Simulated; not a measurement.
# SiO2: a changed input and its effect

System: SiO2 (P4₂/mnm, 6 atoms in the cell).
Method of run 1: DFT, PBE, plane waves, PAW, no spin polarisation.

The structure derives from an entry of the Crystallography Open Database. Text and figures count atoms from 1; the logs count them from 0 in places.

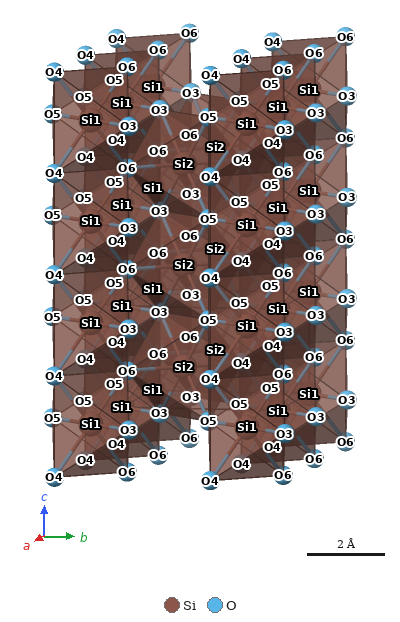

The structure as given in the input (polyhedral view of the cell of the calculation, repeated 2 × 1 × 3, seen slightly off an axis; polyhedra are completed across the faces of the cell; atoms are numbered from 1 in the order of the input). An atom can appear more than once, as a periodic image.

**The input, run 1**
```yaml
crystal:
  lattice:
    - [4.175795434495, 5.592315034267e-35, 0.0]
    - [5.592315034267e-35, 4.175795434495, 0.0]
    - [0.0, 0.0, 2.673303025992]
  atoms:
    - { symbol: Si, position: [-2.809866618859e-20, -2.161435860661e-21, 0.0] }
    - { symbol: Si, position: [0.5, 0.5, 0.5] }
    - { symbol: O, position: [0.3054628388778, 0.3054628388778, 0.0] }
    - { symbol: O, position: [0.1945371611222, 0.8054628388778, 0.5] }
    - { symbol: O, position: [0.6945371611222, 0.6945371611222, 0.0] }
    - { symbol: O, position: [0.8054628388778, 0.1945371611222, 0.5] }
basis:
  ecutwfc: 420
  ecutrho_ratio: 4
kpoints:
  mp_grid: { grid: [6, 6, 8] }
hamiltonian:
  xc: pbe
scf:
  occupations: { method: gaussian, width: 0.05 }
  n_extra_bands: 8
output:
  forces: true
  stress: true
```

Command:
```bash
dft run input.yaml --threads 4 --pin off --max-ram 8192MiB --backend cpu --events-out ev --progress --plain --runs-dir out
```

Hardware: 4 threads of Arm Neoverse V2, 24 GiB of memory available, shared host.

**Output, shortened to warnings, some set-up lines, iterations and results (run 1)**
```
Basis set: ecut = 420 eV, 913 PW (Γ), exchange–correlation on 60×60×36 points (8 copies of the dense FFT grid, shifted against one another)
Symmetry: 16 space group operations
k-points: 50 of 288
Initial density: superposition of atomic densities (neutral atoms: chi_scale 0, normalization atom), corrected by the library's trained network
[...]
SCF iter   1: F=—  HF=-3546.967781 eV  |F-HF|=—  |Δ(HF+E_count)|=         —  Δρ=3.21e-3  dr2=1.78e-3  ethr=1.77e-3  ⟨swp⟩=5.7  Hψ=6383  notcnv=0  defer=24
SCF iter   2: F=—  HF=-3546.968473 eV  |F-HF|=—  |Δ(HF+E_count)|=   6.92e-4  Δρ=1.56e-3  dr2=3.67e-4  ethr=5.56e-6  ⟨swp⟩=2.0  Hψ=2371  notcnv=0  defer=60
SCF iter   3: F=—  HF=-3546.968547 eV  |F-HF|=—  |Δ(HF+E_count)|=   7.44e-5  Δρ=6.77e-4  dr2=5.74e-5  ethr=1.15e-6  ⟨swp⟩=2.0  Hψ=1645  notcnv=0  defer=60
SCF iter   4: F=—  HF=-3546.968502 eV  |F-HF|=—  |Δ(HF+E_count)|=   4.56e-5  Δρ=8.90e-5  dr2=2.27e-6  ethr=1.80e-7  ⟨swp⟩=2.0  Hψ=1826  notcnv=0  defer=60
SCF iter   5: F=—  HF=-3546.968502 eV  |F-HF|=—  |Δ(HF+E_count)|=   1.36e-7  Δρ=2.84e-5  dr2=2.35e-7  ethr=7.11e-9  ⟨swp⟩=2.0  Hψ=1787  notcnv=0  defer=60
SCF iter   6: F=-3546.968502 eV  HF=-3546.968502 eV  |F-HF|=4.85e-9  |Δ(HF+E_count)|=   3.78e-8  Δρ=6.85e-6  dr2=1.19e-8  ethr=3.13e-10  ⟨swp⟩=4.0  Hψ=3740  notcnv=0
SCF 1 converged in 6 iterations: F = -3546.968502 eV  dr2 = 1.19e-8
SCF converged after 6 iterations
Free energy (F): -3546.968502 eV
Harris-Foulkes:  -3546.968502 eV  (|F-HF|=4.85e-9)
Internal energy: -3546.968502 eV  (E = F + TS)
E sigma→0 (E₀):  -3546.968502 eV
Fermi energy:    13.370846 eV
--- Per-component energies (eV) ---
  E_band       = 66.507601
  E_kinetic    = 815.842424
  E_local      = -1218.157994  (includes V_loc(G=0)·N_el)
  E_nonlocal   = 236.624617
  E_hartree    = 432.607719
  E_xc         = -412.376270
  E_vxc        = -480.196739  (∫ρ·V_xc dr)
  E_paw        = -1661.983172  (= ΣΔE_a)
  E_vpaw       = -152.833035  (= ΣTr[D̂ρ^β])
  E_aug_tail   = 0.010154  (compensation charges beyond the density's cutoff)
  E_ewald      = -1739.535979
  E_smearing   = -0.000000  (= −TS)
  E_closure    = 0.000000  (closes the sum)
  Σ components = -3546.968502   (vs F -3546.968502, Δ=0.00e0)
--- Forces (eV/Å), atoms counted from 1 ---
  atom   1  Si     0.00000000    -0.00000000     0.00000000
  atom   2  Si     0.00000000    -0.00000000     0.00000000
  atom   3  O      0.00090323     0.00090323     0.00000000
  atom   4  O     -0.00090323     0.00090323     0.00000000
  atom   5  O     -0.00090323    -0.00090323     0.00000000
  atom   6  O      0.00090323    -0.00090323     0.00000000
  max |Σ_I F_I| component: 1.52e-18 eV/Å
--- Stress (GPa, compression-positive) ---
       10.022715       0.000000       0.000000
        0.000000      10.022715       0.000000
        0.000000       0.000000      10.030977
  P = ⅓ Tr σ = 10.0255 GPa (100.255 kbar)
```

The input of run 2 differs as follows (lines with − go, lines with + come):
```diff
+  symmetry: { detect: false }
-  mp_grid: { grid: [6, 6, 8] }
+  mp_grid: { grid: [6, 6, 8], shift: [0.5, 0.5, 0.5] }
-  n_extra_bands: 8
+  write_density: true
+  write_potential: true
+  elf: true
+  volumetric_format: npy
```

Predict how the results change.

The free energy of run 2 is 0.05 meV per atom lower, which comes mainly from the change of mesh; a solver setting shouldn't move a converged energy. The number of SCF iterations is the same. The irreducible k-points go from 50 to 144.

**Output, shortened to warnings, some set-up lines, iterations and results (run 2)**
```
Basis set: ecut = 420 eV, 913 PW (Γ), exchange–correlation on 60×60×36 points (8 copies of the dense FFT grid, shifted against one another)
Symmetry: 1 space group operations
k-points: 144 of 288 (time reversal used)
Initial density: superposition of atomic densities (neutral atoms: chi_scale 0, normalization atom), corrected by the library's trained network
[...]
SCF iter   1: F=—  HF=-3546.968134 eV  |F-HF|=—  |Δ(HF+E_count)|=         —  Δρ=3.24e-3  dr2=1.81e-3  ethr=1.77e-3  ⟨swp⟩=6.0  Hψ=17382  notcnv=0  defer=9
SCF iter   2: F=—  HF=-3546.968781 eV  |F-HF|=—  |Δ(HF+E_count)|=   6.47e-4  Δρ=1.57e-3  dr2=3.83e-4  ethr=5.66e-6  ⟨swp⟩=2.0  Hψ=6485  notcnv=0  defer=15
SCF iter   3: F=—  HF=-3546.968846 eV  |F-HF|=—  |Δ(HF+E_count)|=   6.56e-5  Δρ=6.88e-4  dr2=5.81e-5  ethr=1.20e-6  ⟨swp⟩=2.0  Hψ=4621  notcnv=0  defer=15
SCF iter   4: F=—  HF=-3546.968805 eV  |F-HF|=—  |Δ(HF+E_count)|=   4.14e-5  Δρ=9.40e-5  dr2=2.60e-6  ethr=1.82e-7  ⟨swp⟩=2.0  Hψ=5211  notcnv=0  defer=15
SCF iter   5: F=—  HF=-3546.968805 eV  |F-HF|=—  |Δ(HF+E_count)|=   4.62e-8  Δρ=3.09e-5  dr2=2.97e-7  ethr=8.14e-9  ⟨swp⟩=2.0  Hψ=5101  notcnv=0  defer=15
SCF iter   6: F=-3546.968805 eV  HF=-3546.968805 eV  |F-HF|=1.48e-8  |Δ(HF+E_count)|=   6.14e-8  Δρ=8.93e-6  dr2=2.36e-8  ethr=3.13e-10  ⟨swp⟩=12.4  Hψ=22690  notcnv=0
SCF 1 converged in 6 iterations: F = -3546.968805 eV  dr2 = 2.36e-8
SCF converged after 6 iterations
Free energy (F): -3546.968805 eV
Harris-Foulkes:  -3546.968805 eV  (|F-HF|=1.48e-8)
Internal energy: -3546.968805 eV  (E = F + TS)
E sigma→0 (E₀):  -3546.968805 eV
Fermi energy:    13.506680 eV
--- Per-component energies (eV) ---
  E_band       = 66.507681
  E_kinetic    = 815.836004
  E_local      = -1218.156392  (includes V_loc(G=0)·N_el)
  E_nonlocal   = 236.629782
  E_hartree    = 432.606827
  E_xc         = -412.374745
  E_vxc        = -480.194763  (∫ρ·V_xc dr)
  E_paw        = -1661.984457  (= ΣΔE_a)
  E_vpaw       = -152.834291  (= ΣTr[D̂ρ^β])
  E_aug_tail   = 0.010154  (compensation charges beyond the density's cutoff)
  E_ewald      = -1739.535979
  E_smearing   = -0.000000  (= −TS)
  E_closure    = 0.000000  (closes the sum)
  Σ components = -3546.968805   (vs F -3546.968805, Δ=0.00e0)
--- Forces (eV/Å), atoms counted from 1 ---
  atom   1  Si    -0.00000565    -0.00000537    -0.00000018
  atom   2  Si     0.00000838     0.00000825     0.00000013
  atom   3  O      0.00086575     0.00086573    -0.00000002
  atom   4  O     -0.00089133     0.00089886     0.00000067
  atom   5  O     -0.00088399    -0.00088417    -0.00000077
  atom   6  O      0.00089917    -0.00089144    -0.00000033
  max |Σ_I F_I| component: 8.13e-6 eV/Å
--- Stress (GPa, compression-positive) ---
       10.025290       0.000072       0.000000
        0.000072      10.025291      -0.000001
        0.000000      -0.000001      10.024467
  P = ⅓ Tr σ = 10.0250 GPa (100.250 kbar)
```

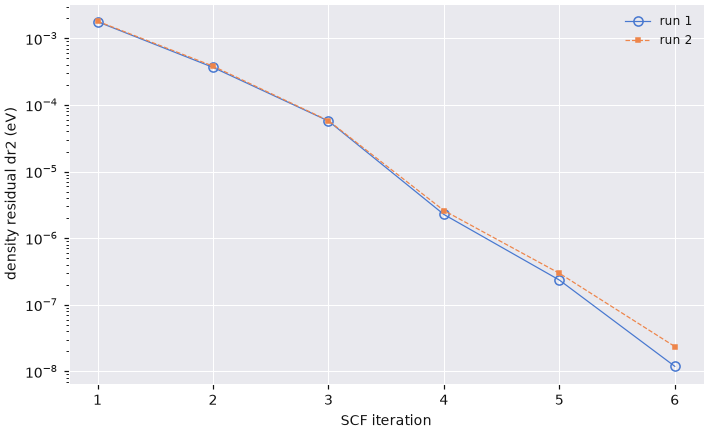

Convergence of the two runs: density residual dr2 against the SCF iteration. Run 1 takes 6 iterations in all, and run 2 takes 6.

**The two runs side by side**

| quantity | run 1 | run 2 |
| --- | --- | --- |
| outcome | converged | converged |
| free energy per atom (eV) | −591.1614 | −591.1615 |
| pressure (GPa) | 10.03 | 10.03 |
| largest force (eV/Å) | 0.001 | 0.001 |
| SCF iterations | 6 | 6 |
| irreducible k-points | 50 | 144 |
| plane waves at Γ | 913 | 913 |
| gap on the mesh (eV) | – | 6.13 |
| wall time (shared host) | 0.73 s | 5 s |

For both runs: The cell is under a pressure of 10.0 GPa at this level, so it is not at its volume of zero pressure.
